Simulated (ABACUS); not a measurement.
# Ti2C (R-3m) in ABACUS: reference runs

Reference runs on Ti2C: the cell as given and a disturbed copy.

All numbers are computed with ABACUS 3.10.1; they aren't measurements. Logs are shortened: lines on timing, memory, paths and dates and some standing lists are left out, and cuts for length are marked.

### Step 1. Starting point

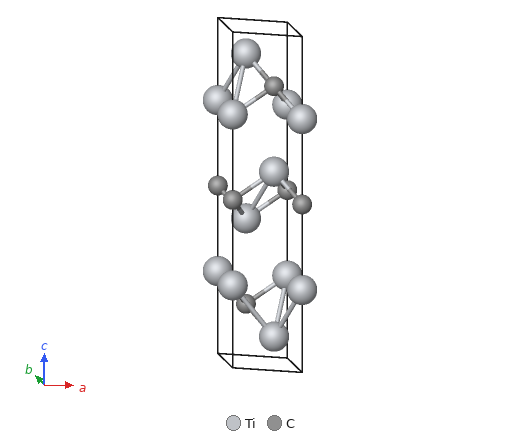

The structure, seen slightly off an axis (titanium light grey, carbon grey).

The cell comes from a database or a generator and needn't be the stable form of this composition.

### Step 2. Single point, PBE

Input file INPUT:

```
INPUT_PARAMETERS
suffix              Ti2C
calculation         scf
basis_type          pw
pseudo_dir          ./
symmetry            1
dft_functional      pbe
ecutwfc             84
pseudo_rcut         10
nspin               1
nbands              18
ks_solver           dav
smearing_method     fd
smearing_sigma      0.00367493
scf_thr             1e-08
scf_nmax            100
mixing_type         broyden
mixing_beta         0.7
cal_force           1
cal_stress          1
out_chg             1
out_pot             2
out_elf             1
```

Input file STRU:

```
ATOMIC_SPECIES
Ti 47.8670 Ti.upf
C 12.0110 C.upf

LATTICE_CONSTANT
1.8897261246

LATTICE_VECTORS
1.5406981810 0.8895225095 4.8137698526
-1.5406981810 0.8895225095 4.8137698526
0.0000000000 -1.7790450191 4.8137698526

ATOMIC_POSITIONS
Direct

Ti
0.0
2
0.7545021700 0.7545021700 0.7545021700 1 1 1
0.2454978300 0.2454978300 0.2454978300 1 1 1

C
0.0
1
0.5000000000 0.5000000000 0.5000000000 1 1 1
```

Input file KPT:

```
K_POINTS
0
Gamma
10 10 10 0 0 0
```

Potentials or basis: PseudoDojo NC SR 0.4.1 PBE standard, plane waves.

Started as:

```bash
> OMP_NUM_THREADS=1 mpirun -np 4 abacus > log
```

running log:

```text
ABACUS v3.10.1

               Atomic-orbital Based Ab-initio Computation at UStc

 ------------------------------------------------------------------------------------

 READING GENERAL INFORMATION
                           global_out_dir = OUT.Ti2C/
                           global_in_card = INPUT
                               pseudo_dir = ./
[... 8 lines left out ...]

 READING ATOM TYPE 1
                               atom label = Ti
                      L=0, number of zeta = 1
                      L=1, number of zeta = 1
                      L=2, number of zeta = 1
             number of atom for this type = 2

 READING ATOM TYPE 2
                               atom label = C
                      L=0, number of zeta = 1
                      L=1, number of zeta = 1
                      L=2, number of zeta = 1
             number of atom for this type = 1

                        TOTAL ATOM NUMBER = 3
DIRECT COORDINATES
    atom                   x                   y                   z     mag                  vx                  vy                  vz
taud_Ti1            0.7545021700        0.7545021700        0.7545021700  0.0000        0.0000000000        0.0000000000        0.0000000000
taud_Ti2            0.2454978300        0.2454978300        0.2454978300  0.0000        0.0000000000        0.0000000000        0.0000000000
taud_C1            0.5000000000        0.5000000000        0.5000000000  0.0000        0.0000000000        0.0000000000        0.0000000000

                          Volume (Bohr^3) = 267.121
                             Volume (A^3) = 39.5832

 Lattice vectors: (Cartesian coordinate: in unit of a_0)
              +1.5407           +0.889523            +4.81377
              -1.5407           +0.889523            +4.81377
                   +0            -1.77905            +4.81377
 Reciprocal vectors: (Cartesian coordinate: in unit of 2 pi/a_0)
            +0.324528           +0.187366          +0.0692458
            -0.324528           +0.187366          +0.0692458
                   +0           -0.374733          +0.0692458
 The esolver type has been set to : ksdft_pw

                PAO radial cut off (Bohr) = 10

 Read in pseudopotential file is Ti.upf
                     pseudopotential type = NC
          exchange-correlation functional = PBE
                 nonlocal core correction = 1
                        valence electrons = 12
                                     lmax = 2
                           number of zeta = 4
                     number of projectors = 6
                           L of projector = 0
[... 5 lines left out ...]
                PAO radial cut off (Bohr) = 10

 Read in pseudopotential file is C.upf
                     pseudopotential type = NC
          exchange-correlation functional = PBE
                 nonlocal core correction = 1
                        valence electrons = 4
                                     lmax = 1
                           number of zeta = 2
                     number of projectors = 4
                           L of projector = 0
                           L of projector = 0
                           L of projector = 1
                           L of projector = 1
     initial pseudo atomic orbital number = 24

 SETUP THE ELECTRONS NUMBER
            electron number of element Ti = 12
      total electron number of element Ti = 24
             electron number of element C = 4
       total electron number of element C = 4
            AUTOSET number of electrons:  = 28
                           occupied bands = 14
                                   NBANDS = 18
                                   NLOCAL = 27

%%%%%%%%%%%%%%%%%%%%%%%%%%%%%%%%%%%%%%%%%%%%%%%%%%%%%%%%%%%%%%%%%%%%%%%%%%%%%%%%%%%%%%%%%%%%%%%%%%%%%%%%%%
 Warning: the number of valence electrons in pseudopotential > 4 for Ti: [Ar] 3d2 4s2
 Pseudopotentials with additional electrons can yield (more) accurate outcomes, but may be less efficient.
 If you're confident that your chosen pseudopotential is appropriate, you can safely ignore this warning.
%%%%%%%%%%%%%%%%%%%%%%%%%%%%%%%%%%%%%%%%%%%%%%%%%%%%%%%%%%%%%%%%%%%%%%%%%%%%%%%%%%%%%%%%%%%%%%%%%%%%%%%%%%

 SETUP THE PLANE WAVE BASIS
 energy cutoff for charge/potential (unit:Ry) = 336
            fft grid for charge/potential = [ 60, 60, 60 ]
                        fft grid division = [ 1, 1, 1 ]
        big fft grid for charge/potential = [ 60, 60, 60 ]
                                     nbxx = 54000
                                     nrxx = 54000

 SETUP PLANE WAVES FOR CHARGE/POTENTIAL
                    number of plane waves = 27737
                         number of sticks = 1441

 PARALLEL PW FOR CHARGE/POTENTIAL
     PROC   COLUMNS(POT)             PW
        1            360           6934
        2            360           6934
        3            361           6935
        4            360           6934
 --------------- sum -------------------
        4           1441          27737
                            number of |g| = 2006
[... 61 lines left out ...]
(for reciprocal lattice: )
                             BRAVAIS TYPE = 7
                     BRAVAIS LATTICE NAME = 07. Rhombohedral (Trigonal) cell
                                    ibrav = 7
                       right hand lattice = 1
(for k-lattice: )
                             BRAVAIS TYPE = 7
                     BRAVAIS LATTICE NAME = 07. Rhombohedral (Trigonal) cell
                                    ibrav = 7
                       right hand lattice = 1
                        ROTATION MATRICES = 12
                               nkstot_ibz = 116
K-POINTS REDUCTION ACCORDING TO SYMMETRY
     IBZ    DIRECT_X    DIRECT_Y    DIRECT_Z  WEIGHT  ibz2bz
       1  0.00000000  0.00000000  0.00000000  0.0010       0
       2  0.10000000  0.00000000  0.00000000  0.0060       1
       3  0.20000000  0.00000000  0.00000000  0.0060       2
       4  0.30000000  0.00000000  0.00000000  0.0060       3
       5  0.40000000  0.00000000  0.00000000  0.0060       4
       6  0.50000000  0.00000000  0.00000000  0.0030       5
[... 22 lines left out ...]
      29  0.50000000  0.40000000  0.00000000  0.0120      45
      30 -0.40000000  0.40000000  0.00000000  0.0060      46
[... 86 further k points ...]

                               nkstot now = 116
[... K-POINTS DIRECT COORDINATES: 116 rows ...]

           k-point number in this process = 116
       minimum distributed K point number = 116
[... stars of the k points ...]

[... K-POINTS CARTESIAN COORDINATES: 116 rows ...]

[... K-POINTS DIRECT COORDINATES: 116 rows ...]

 SETUP PLANE WAVES FOR WAVE FUNCTIONS
     energy cutoff for wavefunc (unit:Ry) = 84
              fft grid for wave functions = [ 60, 60, 60 ]
                    number of plane waves = 4853
                         number of sticks = 451

 PARALLEL PW FOR WAVE FUNCTIONS
     PROC   COLUMNS(POT)             PW
        1            113           1214
        2            112           1213
        3            113           1213
        4            113           1213
 --------------- sum -------------------
        4            451           4853

 SETUP NONLOCAL PSEUDOPOTENTIALS IN PLANE WAVE BASIS
 Ti non-local projectors:
 projector 1 L=0
 projector 2 L=0
 projector 3 L=1
 projector 4 L=1
 projector 5 L=2
 projector 6 L=2
 C non-local projectors:
 projector 1 L=0
 projector 2 L=0
 projector 3 L=1
 projector 4 L=1
      TOTAL NUMBER OF NONLOCAL PROJECTORS = 44

 Init Non-Local PseudoPotential table :
 Init Non-Local-Pseudopotential done.

                                     npwx = 889

 Make real space PAO into reciprocal space.
       max mesh points in Pseudopotential = 1001
     dq(describe PAO in reciprocal space) = 0.01
                                    max q = 1104

 number of pseudo atomic orbitals for Ti is 4
WARNING: norm of atomic wavefunction # 3 of atomic type Ti is 0.999984, renormalized
WARNING: norm of atomic wavefunction # 4 of atomic type Ti is 0.999619, renormalized

 number of pseudo atomic orbitals for C is 2
WARNING: norm of atomic wavefunction # 2 of atomic type C is 0.999989, renormalized

 -------------------------------------------
 SELF-CONSISTENT
 -------------------------------------------
                                 init_chg = atomic

 PW ALGORITHM --------------- ION=   1  ELEC=   1--------------------------------

 Density error is 1.21476680061
                          Error Threshold = 0.01
----------------------------------------------------------
     Energy           Rydberg                 eV
----------------------------------------------------------
 E_KohnSham     -249.0210168311      -3388.1047506569
 E_Harris       -252.9351648572      -3441.3594666280
 E_Fermi        1.0338734788         14.0665703230
----------------------------------------------------------
[... 111 lines left out ...]
 Density error is 3.20892867955e-09
                          Error Threshold = 1.67098310997e-10
----------------------------------------------------------
     Energy           Rydberg                 eV
----------------------------------------------------------
 E_KohnSham     -249.6139054009      -3396.1714134848
 E_KS(sigma->0) -249.6132624199      -3396.1626652796
 E_Harris       -249.6134450946      -3396.1651506961
 E_band         -21.6111368390       -294.0346012676
 E_one_elec     -83.2374488406       -1132.5035912155
 E_Hartree      52.6739171847        716.6654096921
 E_xc           -39.2243212293       -533.6742689012
 E_Ewald        -179.8247665537      -2446.6414666499
 E_entropy(-TS) -0.0012859620        -0.0174964103
 E_descf        0.0000000000         0.0000000000
 E_exx          0.0000000000         0.0000000000
 E_Fermi        0.9802377591         13.3368189191
----------------------------------------------------------

 charge density convergence is achieved
 final etot is -3396.1714135 eV
 EFERMI = 13.336818919 eV
The vacuum level is 7.9905285605 eV

 STATE ENERGY(eV) AND OCCUPATIONS    NSPIN == 1
 1/116 kpoint (Cartesian) = 0.0000 0.0000 0.0000 (882 pws)
       1       -43.4102     0.00200000
       2       -43.3094     0.00200000
       3       -19.9986     0.00200000
       4       -19.4829     0.00200000
       5       -19.4829     0.00200000
       6       -19.4370     0.00200000
[... 98 lines left out ...]
       5       -19.6551     0.00600000
       6       -19.6075     0.00600000
[... 10 lines left out ...]
      17        16.0057    3.94610e-26
      18        16.1774    1.27475e-27

[... levels at 110 further k points ...]

------------------------------------------------------------------------------------------
 TOTAL-FORCE (eV/Angstrom)
------------------------------------------------------------------------------------------
                       Ti1         0.0000000000         0.0000000000        -0.0242076136
                       Ti2         0.0000000000         0.0000000000         0.0242076136
                        C1         0.0000000000         0.0000000000         0.0000000000
------------------------------------------------------------------------------------------

----------------------------------------------------------------
 TOTAL-STRESS (KBAR)
----------------------------------------------------------------
         6.0306236478        -0.0000000000         0.0000000000
        -0.0000000000         6.0306236479         0.0000000000
        -0.0000000000         0.0000000000         9.2979477197
----------------------------------------------------------------
 TOTAL-PRESSURE: 7.119732 KBAR

 --------------------------------------------
 !FINAL_ETOT_IS -3396.1714134847943569 eV
 --------------------------------------------
```

Wall time 2.4 min (4 MPI ranks of AMD EPYC 7R13 (Zen 3), shared host); peak memory 0.4 GiB.

What came out:

| Item | Value |
| --- | --- |
| Free energy | -3396.1714 eV |
| Pressure | 0.7 GPa |
| Largest force | 0.024 eV/Å |
| Band gap on the k mesh | none (metal or under the smearing width) |

Forces on the atoms (eV/Å):
```
Ti   0.000  0.000 -0.024
Ti   0.000  0.000  0.024
C    0.000  0.000  0.000
```

The maps below are laid out on the conventional cell.

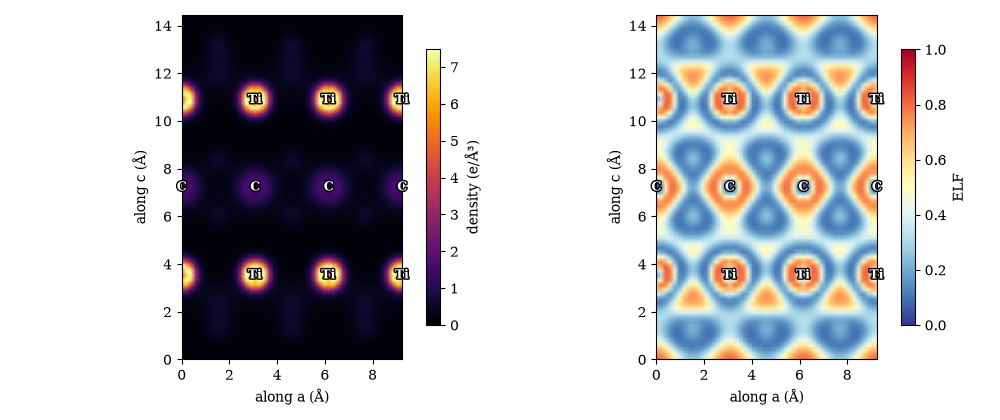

Density (left) and ELF (right) in the ac plane at y = 0.000 (fractional), which holds Ti and C. Only atoms in the plane are labelled; the density scale stops at 7.48 e/Å³. Both are smooth pseudo-fields of the valence electrons: close to the nuclei they are not physical.

The highest ELF values outside the cores: 0.81 between the atoms, 2.2 Å from Ti; 0.80 in the shell around C, 0.7 Å from C; 0.80 beside C, off the lines to its neighbours, 0.7 Å from C.

Caveat: there are fewer bands than atomic start orbitals, so a level may be missed at k points of high symmetry.

[end of part 1 of 2]
